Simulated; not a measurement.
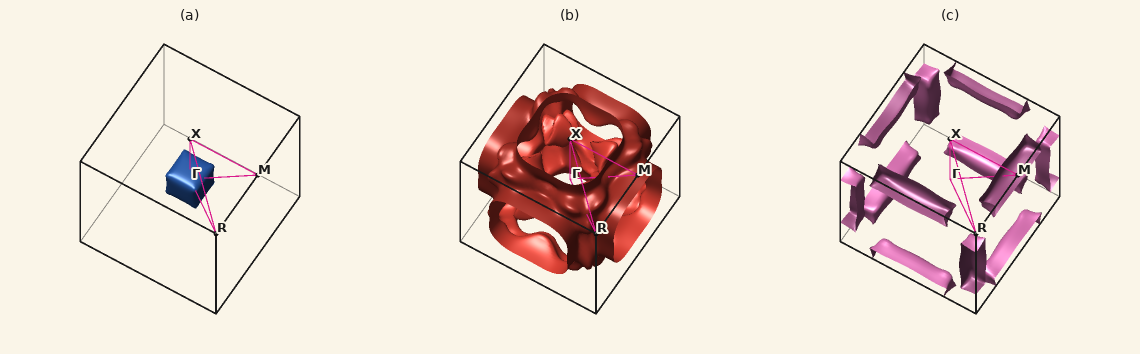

A computed Fermi surface in the first Brillouin zone. Each panel holds one band. The brighter face of a sheet looks towards empty states.

Which lattice has this zone with these labels?

Simple cubic.

What do the sheets look like?

Panel (a): one hole pocket centred at Γ (1.3 % of the zone).
Panel (b): eight electron pockets on the Γ–R line (each 0.48 % of the zone) and a multiply connected open sheet, with filled and empty regions both running through the repeated zones in all directions (the band is filled at R and M and empty at Γ and X).
Panel (c): three electron pockets centred at M (each 3.0 % of the zone).
A pocket cut by a face of the zone is counted once with the part on the opposite face.
The shape of the surface of panel (b) and panel (c) changes its kind within 0.04 eV of this level, so small parts may appear, vanish, join or separate.

The surface was computed for Ti$_{3}$Au in space group Pm-3m; other compounds with the same structure and electron count can look alike.

The calculation used DFT PBEsol, scalar-relativistic, plane waves, PAW; levels and slopes on a dense k mesh at the converged density. No spin polarisation. The levels come from a k mesh of 28×28×28 points. Cell and positions as given, without relaxation (residual pressure −11 GPa). Sheets, masses and frequencies are those of this strained cell.

Spin-orbit coupling is left out; with Au it can split, shift or remove sheets. A magnetic state wasn't tried and may lie lower. Necks and pockets thinner than about two mesh steps aren't resolved, so separate pockets may in truth be joined.

Timing: the run behind this (4 atoms in its input) took 61 s of wall time on one thread of Arm Neoverse V2, with a peak memory of 0.91 GiB. The command was `dft run input.yaml --threads 1 --pin off --max-ram 3072MiB --backend cpu --events-out ev --progress --plain --runs-dir out`. The host was shared with other jobs. The program was a development build.
